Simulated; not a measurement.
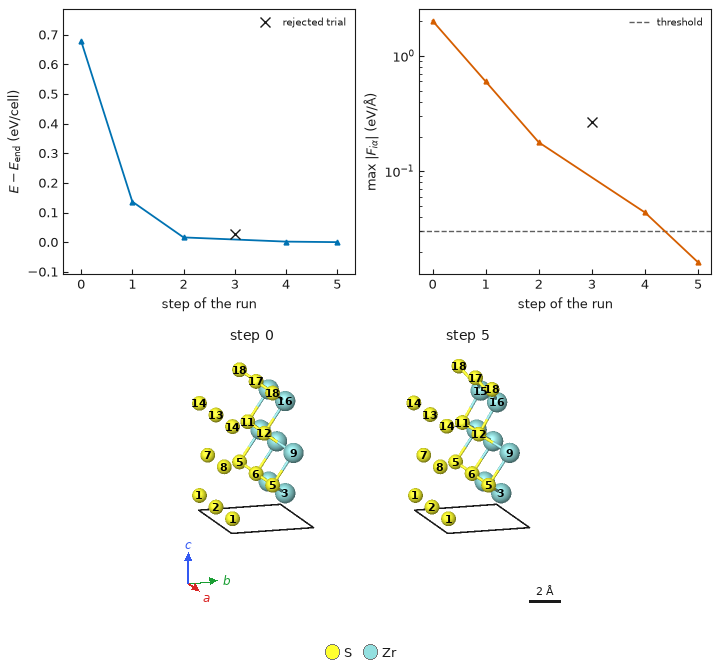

First and last geometry of a constrained relaxation of a slab of composition ZrS₂ (cut from the P-3m1 phase), with the history of the run. A ball-and-stick model of the cell of the calculation, outlined in the plane, without the vacuum (origin shifted), seen slightly off an axis.

Case: clean slab, lower half held. The slab is the (1 0 0) face of ZrS2. 8 atoms are held fixed.

Theory: DFT PBE+D3(BJ), scalar-relativistic, plane waves, PAW. Set-up: plane-wave cutoff 420 eV; k-point mesh 4 × 5 × 1; occupations gaussian; smearing width 0.05 eV; no spin polarisation; dipole correction; atoms relaxed in a fixed cell; force threshold 0.03 eV/Å; at most 70 steps.

Q: What do the curves and the structures tell?

A: It converged. The largest moves, 0.33 Å, are those of S atoms. By element the largest moves are S 0.33 Å, Zr 0.29 Å. The cell doesn't change. Among the contacts that change: S–Zr 2.557 → 2.443 Å, S–Zr 2.557 → 2.624 Å, S–Zr 2.557 → 2.512 Å, S–Zr 2.557 → 2.600 Å. Bond angles that change, for instance: S–Zr–S 180.0° → 162.4°, S–Zr–S 90.6° → 105.6°, Zr–S–Zr 90.6° → 96.1°. Over 4 accepted moves (5 points after the start) the energy falls by 0.679 eV per cell of the calculation. Largest force component left free by the constraints: 2 eV/Å at the start, 0.016 eV/Å at the end. The line search rejected the trial step at point 3 of the run, counted from 0. The run took 4.9 min on 4 threads of Intel(R) Xeon(R) Processor @ 2.50GHz (Skylake/Cascade Lake), on a shared host, peak memory 2.4 GiB.
